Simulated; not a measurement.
A series of calculations on TiH2

## 1. Vibrations

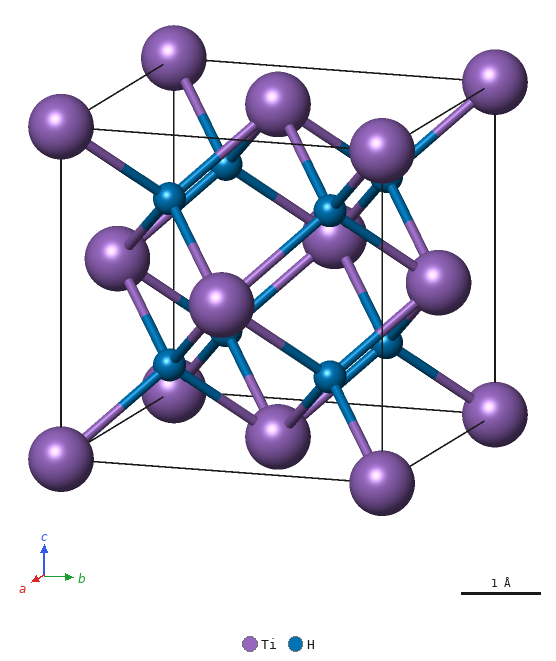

Normal modes of a crystal of TiH2 at 0.98 times its rest volume, at the zone centre. Style: ball-and-stick. Shown: the conventional cell (4 times the calculation's cell), slightly off an axis. Lengths and directions refer to the drawn axes.

All numbers below come from an electronic-structure code, DFT LDA, scalar-relativistic, plane waves, PAW.

Input
```yaml
crystal:
  lattice:
    - [-1.5261477281, 1.5261477281, 2.1582206536]
    - [1.5261477281, -1.5261477281, 2.1582206536]
    - [1.5261477281, 1.5261477281, -2.1582206536]
  atoms:
    - { symbol: Ti, position: [0.0, 0.0, 0.0] }
    - { symbol: H, position: [0.75, 0.25, 0.5] }
    - { symbol: H, position: [0.25, 0.75, 0.5] }
basis:
  ecutwfc: 420
kpoints:
  mp_grid: { grid: [18, 18, 18] }
hamiltonian:
  xc: lda
scf:
  occupations: { method: fermi_dirac, width: 0.15 }
output:
  eigenvalues: true
phonons:
  method: dfpt
  eigenvectors: true
```

Launched with:
```bash
dft run input.yaml --threads 1 --pin off --max-ram 3072MiB --backend cpu --events-out ev --progress --plain --runs-dir out
```

The frequencies depend somewhat on the k-mesh and the smearing.

### Give the spectrum at this point.

The calculation's cell holds 3 atoms, so there are 6 optical modes, in 2 levels. The optical modes span T₁u + T₂g. No level is unstable.

| level | symmetry | frequency (cm⁻¹) | activity |
| --- | --- | --- | --- |
| 1 | T₁u | 1218 | infrared-active |
| 2 | T₂g | 1366 | Raman-active |

In this calculation the crystal has no gap, so free carriers would screen its infrared response.

The displacement patterns (one member of each degenerate set):

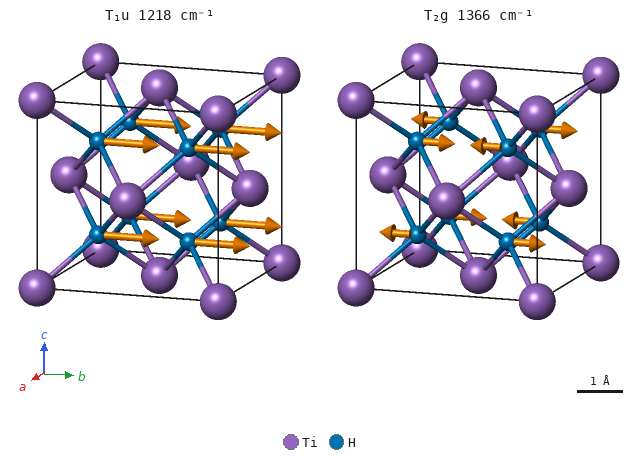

## 2. Vibrations

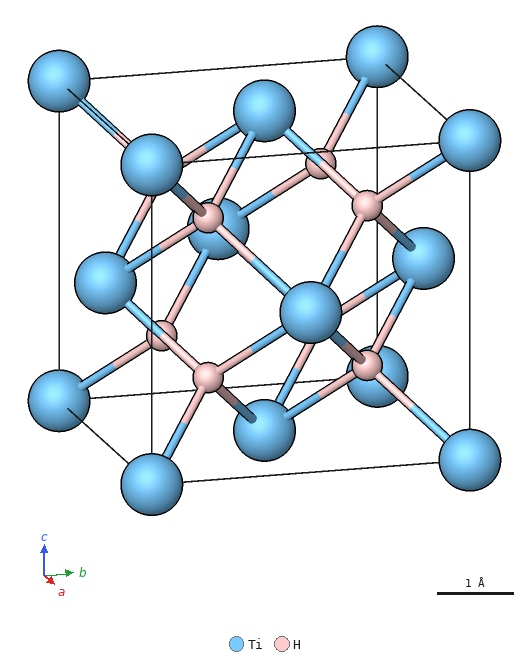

Phonons of crystalline TiH2 at 1.02 times its rest volume, space group Fm-3m (No. 225), at the zone centre. Style: ball-and-stick. Shown: the conventional cell (4 times the calculation's cell), slightly off an axis. Lengths and directions refer to the drawn axes.

All numbers below come from DFT LDA, scalar-relativistic, plane waves, PAW.

The input:
```yaml
crystal:
  lattice:
    - [-1.5466353772, 1.5466353772, 2.1871935156]
    - [1.5466353772, -1.5466353772, 2.1871935156]
    - [1.5466353772, 1.5466353772, -2.1871935156]
  atoms:
    - { symbol: Ti, position: [0.0, 0.0, 0.0] }
    - { symbol: H, position: [0.75, 0.25, 0.5] }
    - { symbol: H, position: [0.25, 0.75, 0.5] }
basis:
  ecutwfc: 420
kpoints:
  mp_grid: { grid: [18, 18, 18] }
hamiltonian:
  xc: lda
scf:
  occupations: { method: fermi_dirac, width: 0.15 }
output:
  eigenvalues: true
phonons:
  method: dfpt
  eigenvectors: true
```

Command:
```bash
dft run input.yaml --threads 1 --pin off --max-ram 3072MiB --backend cpu --events-out ev --progress --plain --runs-dir out
```

The frequencies depend somewhat on the k-mesh and the smearing.

Which optical modes does it have, at what frequencies, and is it stable there?

Answer. The calculation's cell holds 3 atoms, so there are 6 optical modes, in 2 levels. The optical modes span T₁u + T₂g. No level is unstable.

```tsv
level	symmetry	frequency (cm⁻¹)	activity
1	T₁u	1155	infrared-active
2	T₂g	1312	Raman-active
```

In this calculation the crystal has no gap, so free carriers would screen its infrared response.

The displacement patterns (one member of each degenerate set):

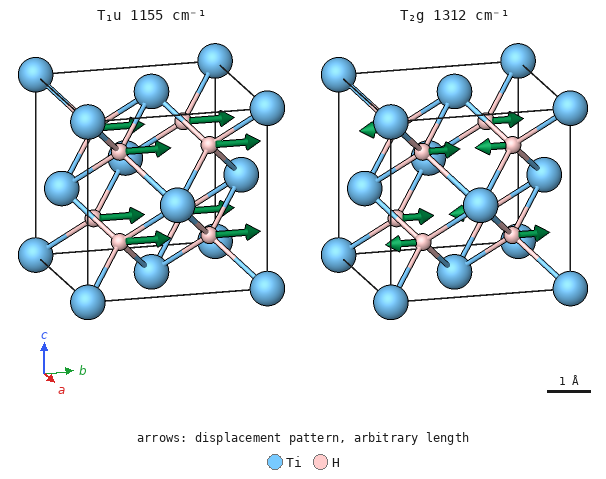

## 3. One mode

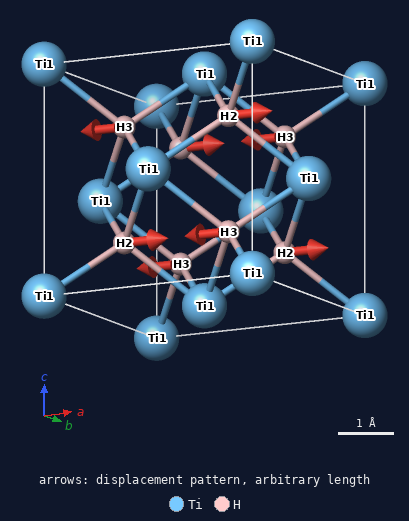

One vibrational mode of solid TiH2 at the zone centre. The red arrows are the displacements of the atoms (eigenvector over the root of the mass), of arbitrary overall length and sign. The picture is a ball-and-stick view of the conventional cell (4 times the calculation's cell), seen from a free direction. Lengths and directions refer to the drawn axes.

All numbers below come from an electronic-structure code, DFT LDA, scalar-relativistic, plane waves, PAW. Set-up: plane-wave cutoff 420 eV; k-point mesh 18 × 18 × 18; occupations fermi dirac; smearing width 0.15 eV; no spin polarisation.

The frequencies depend somewhat on the k-mesh and the smearing.

### What mode is this, and where does it lie in the spectrum?

This is the T₂g mode (triply degenerate; one member of the set is drawn) at 1339 cm⁻¹, the highest optical level, Raman-active by symmetry. The Ti atoms stay at rest; atoms of one kind move against one another, with no net shift of their sublattice.

Time and hardware: 3 timed runs behind this (LDA phonon) took 73 to 76 s of wall time each, on one thread of Arm Neoverse V2. The hosts were shared, and the program was a development build.
